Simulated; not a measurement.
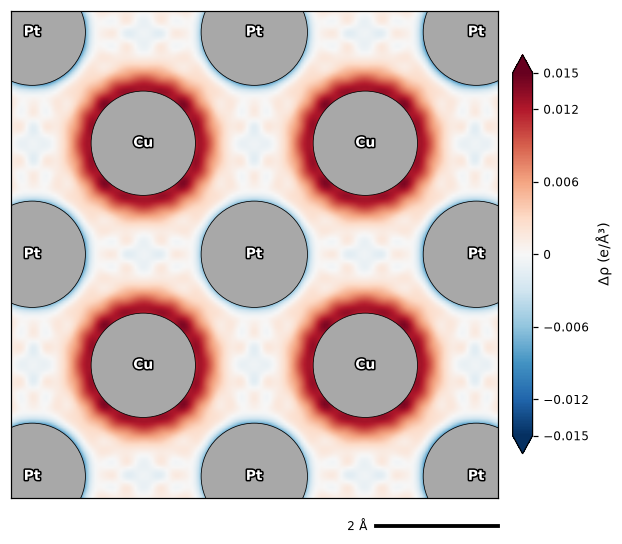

Cu3Pt. Difference of the valence pseudo-densities of two functionals at the same geometry, on the (001) plane of the calculation cell: one of LDA and r2SCAN less the other.

Both computed with an electronic-structure code (plane waves, PAW), on the same k-point mesh. Grey discs cover the atomic cores.

```
CELL_PARAMETERS angstrom
3.65986 0.00000 0.00000
0.00000 3.65986 0.00000
0.00000 0.00000 3.65986
ATOMIC_POSITIONS crystal
Pt 0.00000 0.00000 0.00000
Cu 0.50000 0.50000 0.00000
Cu 0.50000 0.00000 0.50000
Cu 0.00000 0.50000 0.50000
```

Which was subtracted from which, and what does the map show?

Answer. It is LDA less r2SCAN. Against r2SCAN, LDA gives more density around Cu (+0.010 e/Å³ on average at 1.0 Å from the nucleus) and a change of +0.004 e/Å³ at the midpoint of Cu–Pt.

Of two timed runs behind this (inputs of 4 atoms), the shorter took 3.6 s of wall time and the longer 4.3 s, on 1 to 2 threads of Arm Neoverse V2 or Intel Xeon at 2.3 GHz. The hosts were shared, so the times are rough. The program was a development build.
